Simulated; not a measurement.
```xyz
4
Lattice="4.3078 0.0000 0.0000 -2.1539 3.7307 0.0000 0.0000 0.0000 7.0612" Properties=species:S:1:pos:R:3 pbc="T T T"
Cd    2.1539    1.2436    3.5104
Se    0.0000    0.0000    4.5347
Se    2.1539    1.2436    0.7664
Zn    0.0000    0.0000    0.0009
```

Space group P3m1; a cell that goes back to a database of computed crystals (as listed there, or changed since), not necessarily the ambient phase; computed pressure about −3 GPa in this cell.

All numbers below come from Kohn-Sham DFT of a periodic cell, PBE, built-in PAW.

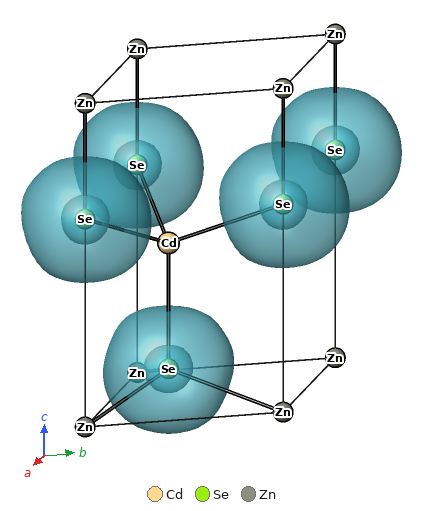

ZnCdSe₂. Isosurface of the ELF at 0.6 (cyan), seen slightly off an axis. Core shells and regions of very low density are left out. Sticks mark near contacts.

In a PAW calculation such maps are meaningful between the atoms, not at the nuclei.

Question: Describe the localisation domains.

Answer: At this value the surface marks out two regions wrapped around Se (the valence shell of each), counted in one cell of 4 atoms. Regions shared between cells count once. Profiles from the grid: Zn–Se (2.53 Å): the ELF is about 0.60 at the midpoint. Cd–Se (2.69 Å): the ELF is about 0.40 at the midpoint and 0.15 at its lowest between the atoms.

Question: Does the calculation give a band gap?

Answer: It is gapped, with a Kohn–Sham gap of 0.49 eV at the computed k-points, an upper bound to the gap of this method.

The PBE single point behind this (4 atoms in its input) took 6.4 s of wall time on 2 threads of Intel Xeon at 2.6 GHz (Ice Lake), with a peak memory of 0.49 GiB. Command: `dft run input.yaml --threads 2 --pin off --max-ram 5120MiB --backend cpu --events-out ev --progress --plain --runs-dir out`. The host was shared with other jobs. The program was a development build.
